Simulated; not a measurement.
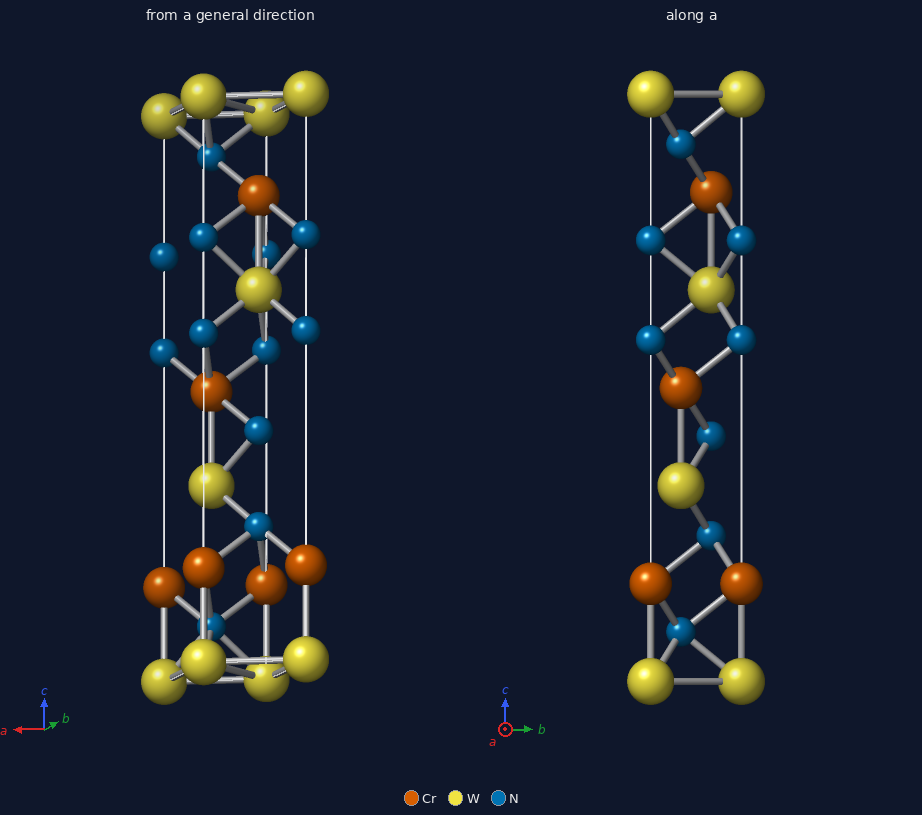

Drawn in the ball-and-stick manner and seen from a general direction and along the a axis. Lines trace the edges of the conventional unit cell.

Counted as bonded: Cr–N up to 2.65 Å, Cr–W up to 2.77 Å, N–W up to 2.69 Å, W–W up to 2.98 Å (cut-off distances).

Count the atoms and give the formula.

Answer. CrWN₂. The cell holds 3 Cr, 3 W, 6 N, counting shared atoms by their share.

Which of the Bravais lattices applies?

Answer. Rhombohedral (trigonal R) lattice; the crystal system is trigonal.

What space-group symmetry does the structure have?

Answer. R3m (No. 160), with Cr on 3a, W on 3a, N on 3a and N on 3a.

What does the coordination shell of N look like?

Answer. Three Cr and three W.

What extended units do the bonds make?

Answer. The bonds build a three-dimensional framework.

The structure comes from a structure listed in the Materials Project. Earlier steps of the study may have refined or changed the cell and positions. The program was used for an electronic-structure calculation on it.

The PBE single point behind this (4 atoms in its input) took 3 min of wall time on one thread of Intel Xeon at 2.8 GHz (Skylake/Cascade Lake), with a peak memory of 1.2 GiB. The host was shared, so the time is rough. The program was a development build.
